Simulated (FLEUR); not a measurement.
**InTe: 5 runs along one coordinate**

System: InTe (2 atoms in the cell).
Method: Kohn-Sham DFT of a periodic cell, PBEsol, all-electron, no spin polarisation (FLEUR MaX-R8.1 (later development tree)).

The 5 runs differ only in the geometry, by an even scaling of the cell at fixed fractional positions. The structure derives from an entry of the Crystallography Open Database.

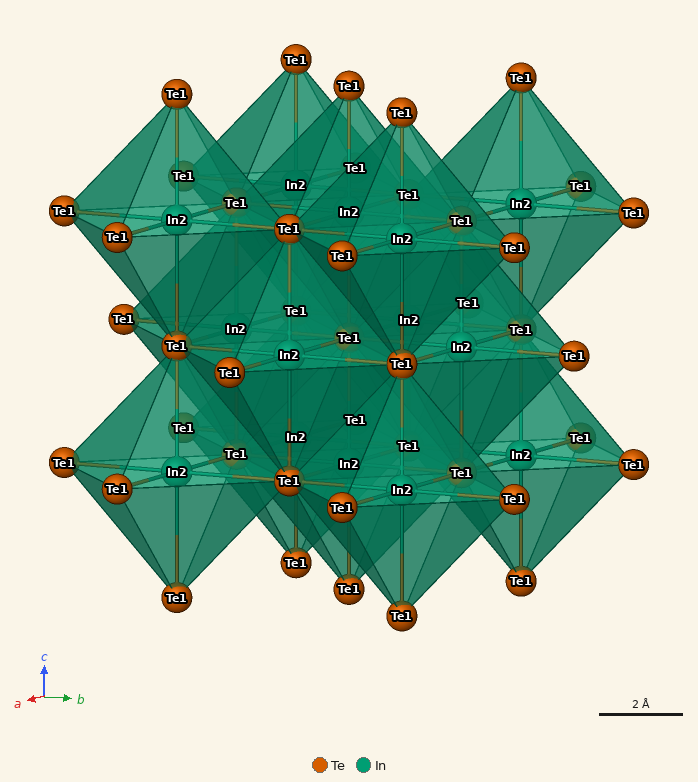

Figure 1. The structure of run 3 (polyhedral view of the cell 4 times as large as that of the calculation, set on its symmetry axes, seen at an oblique angle; polyhedra are completed across the faces of the cell; atoms are numbered from 1 in the order of the input).

**Input of run 3**
```
<?xml version="1.0" encoding="UTF-8" standalone="no"?>
<fleurInput fleurInputVersion="0.39">
   <comment>
      InTe                                                                                                
   </comment>
   <calculationSetup>
      <cutoffs Kmax="4.1" Gmax="12.7" GmaxXC="12.7" numbands="0"/>
      <scfLoop itmax="60" minDistance="0.00001" maxIterBroyd="15" imix="Anderson" alpha="0.05" precondParam="0.0" spinf="2.0" sdNocoIR="T"/>
      <coreElectrons ctail="T" frcor="F" kcrel="0" coretail_lmax="0"/>
      <xcFunctional name="PBEs" relativisticCorrections="F"/>
      <magnetism jspins="1"/>
      <soc l_soc="F" theta="0.0" phi="0.0" spav="F"/>
      <expertModes spex="0" secvar="F"/>
      <geometryOptimization l_f="F" forcealpha="1.0" forcemix="BFGS" epsdisp="0.00001" epsforce="0.00001"/>
      <ldaU l_linMix="F" mixParam="0.05" spinf="1.0"/>
   </calculationSetup>
   <cell>
      <bzIntegration valenceElectrons="43.0" mode="hist" fermiSmearingEnergy="0.00183747">
         <kPointListSelection listName="default-1"/>
         <!-- k-points included here -->
         <xi:include xmlns:xi="http://www.w3.org/2001/XInclude" href="kpts.xml"> </xi:include>
      </bzIntegration>
      <!-- symmetry operations included here -->
      <xi:include xmlns:xi="http://www.w3.org/2001/XInclude" href="sym.xml"> </xi:include>
      <bulkLattice scale="1.0000000000">
         <bravaisMatrix>
            <row-1>    0.0000000000000000     5.8203564637679994     5.8203564637679994</row-1>
            <row-2>    5.8203564637679994     0.0000000000000000     5.8203564637679994</row-2>
            <row-3>    5.8203564637679994     5.8203564637679994     0.0000000000000000</row-3>
         </bravaisMatrix>
      </bulkLattice>
   </cell>
   <atomSpecies>
      <species name="Tellurium (Te)" element="Te" atomicNumber="52">
         <mtSphere radius="2.61" gridPoints="879" logIncrement="0.015"/>
         <atomicCutoffs lmax="11" lnonsphr="8"/>
         <electronConfig flipSpins="F">
            <coreConfig>(1s1/2) (2s1/2) (2p1/2) (2p3/2) (3s1/2) (3p1/2) (3p3/2) (4s1/2) (3d3/2) (3d5/2)</coreConfig>
            <valenceConfig>(4p1/2) (4p3/2) (5s1/2) (4d3/2) (4d5/2) (5p1/2) (5p3/2)</valenceConfig>
            <stateOccupation state="(5p1/2)" spinUp="0.666667" spinDown="0.666667"/>
            <stateOccupation state="(5p3/2)" spinUp="1.333333" spinDown="1.333333"/>
         </electronConfig>
         <energyParameters s="5" p="5" d="5" f="4"/>
         <lo type="SCLO" l="1" n="4" eDeriv="0"/>
         <lo type="SCLO" l="1" n="4" eDeriv="1"/>
         <lo type="SCLO" l="2" n="4" eDeriv="0"/>
         <lo type="SCLO" l="2" n="4" eDeriv="1"/>
         <lo type="SCLO" l="0" n="5" eDeriv="2"/>
         <lo type="SCLO" l="3" n="4" eDeriv="2"/>
      </species>
      <species name="Indium (In)" element="In" atomicNumber="49">
         <mtSphere radius="2.61" gridPoints="879" logIncrement="0.015"/>
         <atomicCutoffs lmax="11" lnonsphr="8"/>
         <electronConfig flipSpins="F">
            <coreConfig>(1s1/2) (2s1/2) (2p1/2) (2p3/2) (3s1/2) (3p1/2) (3p3/2) (3d3/2) (3d5/2)</coreConfig>
            <valenceConfig>(4s1/2) (4p1/2) (4p3/2) (5s1/2) (4d3/2) (4d5/2) (5p1/2) (5p3/2)</valenceConfig>
            <stateOccupation state="(5p1/2)" spinUp="0.166667" spinDown="0.166667"/>
            <stateOccupation state="(5p3/2)" spinUp="0.333333" spinDown="0.333333"/>
         </electronConfig>
         <energyParameters s="5" p="5" d="4" f="4"/>
         <lo type="SCLO" l="0" n="4" eDeriv="0"/>
         <lo type="SCLO" l="1" n="4" eDeriv="0"/>
         <lo type="SCLO" l="1" n="4" eDeriv="1"/>
         <lo type="SCLO" l="2" n="4" eDeriv="2"/>
         <lo type="SCLO" l="3" n="4" eDeriv="2"/>
      </species>
   </atomSpecies>
   <atomGroups>
      <atomGroup species="Tellurium (Te)">
         <relPos label="                   1">1.000/2.000 1.000/2.000 1.000/2.000</relPos>
         <force calculate="T" relaxXYZ="TTT"/>
      </atomGroup>
      <atomGroup species="Indium (In)">
         <relPos label="                   2">.0000000000 .0000000000 .0000000000</relPos>
         <force calculate="T" relaxXYZ="TTT"/>
      </atomGroup>
   </atomGroups>
   <output dos="F" band="F" slice="F">
      <checks vchk="F" cdinf="F"/>
      <bandDOS minEnergy="-.5*Htr" maxEnergy="0.5*Htr" sigma="0.015" storeEVData="T"/>
      <vacuumDOS vacdos="F" integ="F" star="F" nstars="0" locx1="0.0" locy1="0.0" locx2="0.0" locy2="0.0" nstm="0" tworkf="0.0"/>
      <unfoldingBand unfoldBand="F" supercellX="1" supercellY="1" supercellZ="1"/>
      <plotting iplot="0" polar="F">
         <plot TwoD="T" vec1="  1.0  0.0  0.0" vec2="  0.0  1.0  0.0" vec3="  0.0  0.0  1.0" zero="  0.0  0.0  0.0" file="plot"/>
      </plotting>
      <chargeDensitySlicing numkpt="0" minEigenval="0.0" maxEigenval="0.0" nnne="0" pallst="F"/>
      <specialOutput eonly="F"/>
      <moessbauerParams electricFieldGradient="T" isomerShift="T" coreHyperfine="T" valenceHyperfine="T"/>
      <magneticCircularDichroism mcd="F" energyLo="-10.0" energyUp="0.0"/>
   </output>
  <!-- We include the file relax.xml here to enable relaxations (see documentation) -->
  <xi:include xmlns:xi="http://www.w3.org/2001/XInclude" href="relax.xml"> <xi:fallback/> </xi:include>
</fleurInput>
```

Command:
```bash
inpgen -f crystal.txt -profile fastHighL; fleur_MPI
```

Run 2 has the same physical settings and fractional positions; its lattice vectors (Å) are:
```
   0.000000    3.038373    3.038373
   3.038373    0.000000    3.038373
   3.038373    3.038373    0.000000
```

**Results, with one run withheld**

| run | volume per atom (Å³) | free energy per atom, from the lowest run given (meV) |
| --- | --- | --- |
| 1 | 27.465 | 19.95 |
| 2 | 28.049 | ? |
| 3 | 29.218 | 0.00 |
| 4 | 30.387 | 5.35 |
| 5 | 30.971 | 12.44 |

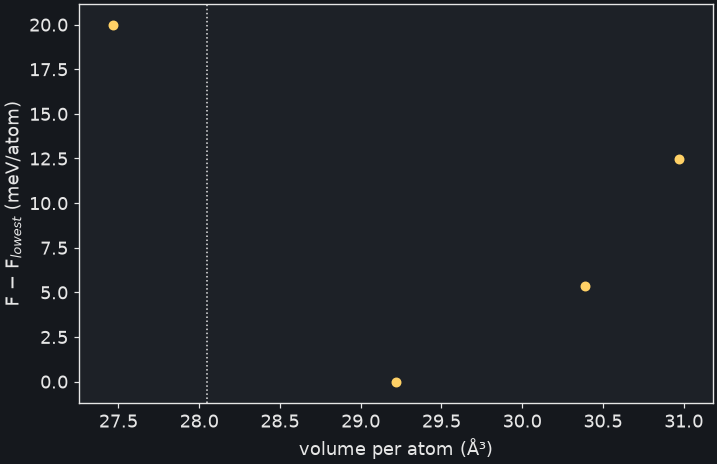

Figure 2. Free energy per atom of the runs given; the dotted line marks run 2.

What should run 2 give?

A quadratic polynomial in V^(−2/3) (the Birch–Murnaghan form), fitted to the 4 runs given, misses them by at most 0.05 meV per atom. With x = V^(−2/3) − 0.10484 Å⁻², it reads F = 0.033651 − 525.76 x + 8.9707e+05 x² (meV per atom). At run 2 it gives 9.09 meV per atom, and the run itself gives 8.93. The fit has its minimum at 29.335 Å³ per atom, where V d²F/dV² gives 48.1 GPa: the bulk modulus at this level, since symmetry fixes the shape and the positions.

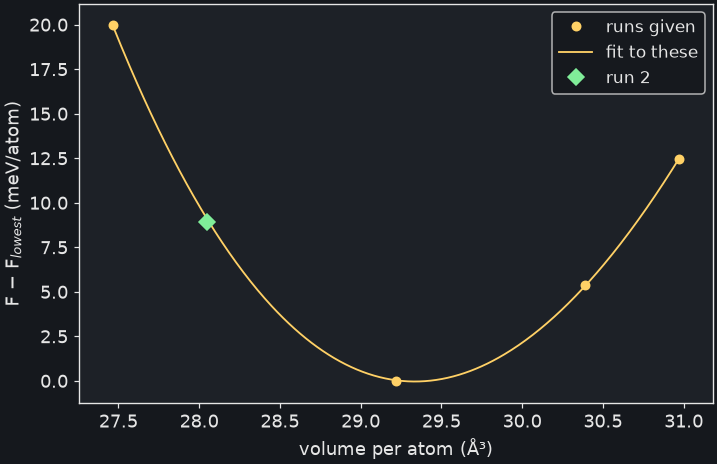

Figure 3. The fit and the withheld run.

**Output (run 2)**
```
Welcome to FLEUR        (www.flapw.de)
      MaX-Release 8.1          (www.max-centre.eu)

 ========== k-point set info ==========
 Selected k-point list: default-1
 k-point list type: mesh
 8 x 8 x 8
 Number of k points: 29

 ------------Calculation Setup---------------------------
 Number of MPI-tasks      :            1
 Number of PE/node        :            1
 Number of OMP-threads    :            1
 Most efficient MPI parallelization for:
           1          29
 Additional eigenvalue parallelization possible
 Number of basis functions:          543
 Approximate size of matrices (H+S) per k-point:         0.004 GB
 --------------------------------------------------------

 Iteration:     1   Distance:       4.91446715 me/bohr^3

 Iteration:     2   Distance:       4.59411749 me/bohr^3

 Iteration:     3   Distance:       2.06732247 me/bohr^3

 Iteration:     4   Distance:       0.55417508 me/bohr^3

 Iteration:     5   Distance:       0.48049174 me/bohr^3

 Iteration:     6   Distance:       0.05265960 me/bohr^3

 Iteration:     7   Distance:       0.01646526 me/bohr^3

 Iteration:     8   Distance:       0.00662627 me/bohr^3

 Iteration:     9   Distance:       0.00204634 me/bohr^3

 Iteration:    10   Distance:       0.00055939 me/bohr^3

 Iteration:    11   Distance:       0.00029352 me/bohr^3

 Iteration:    12   Distance:       0.00002553 me/bohr^3

 Iteration:    13   Distance:       0.00001521 me/bohr^3

 Iteration:    14   Distance:       0.00000242 me/bohr^3

 ********************************************************************
 Run finished successfully
 Stop message:
   all done
 ********************************************************************
```

Run times: 5 timed runs behind this (PBEsol equation of state; inputs of 2 atoms) needed 45 to 52 s of wall time each (median 47 s), on one thread of Arm Neoverse V1. The hosts were shared with other jobs, which can slow a run.
